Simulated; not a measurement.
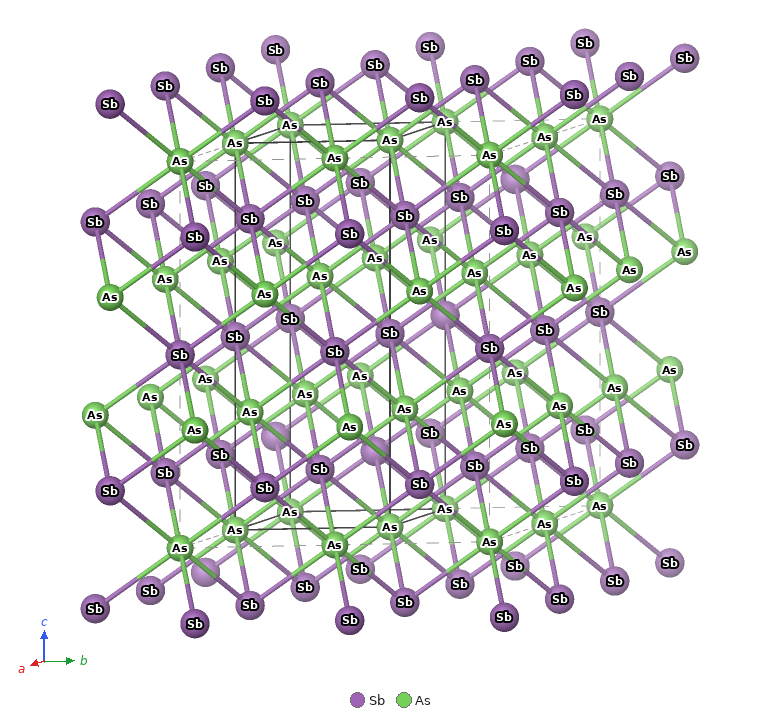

SbAs (space group R-3m, No. 166): a calculation's input that goes back to an entry of the Crystallography Open Database (an earlier step may have relaxed or displaced it).

Bonds are taken as As–Sb below 3.3 Å; no other contact counts. Atoms with one bond or none are removed and atoms with two bonds are replaced by edges, until no such atom is left.

What kind of net remains, and which atoms are its nodes?

Answer. A uninodal 6-connected, three-periodic net: Sb and As are 6-connected nodes.

Name the underlying net.

Answer. It is the pcu net, known from NaCl, ReO3 and the B-X framework of perovskite.

Is the net interpenetrated?

Answer. It is a single net, without interpenetration.

How many nodes does the smallest cycle have?

Answer. Four.

Run time: the HSE06 single point behind this (2 atoms in its input) took 10 s (wall time) on 4 threads (processor not recorded). The program was a development build.
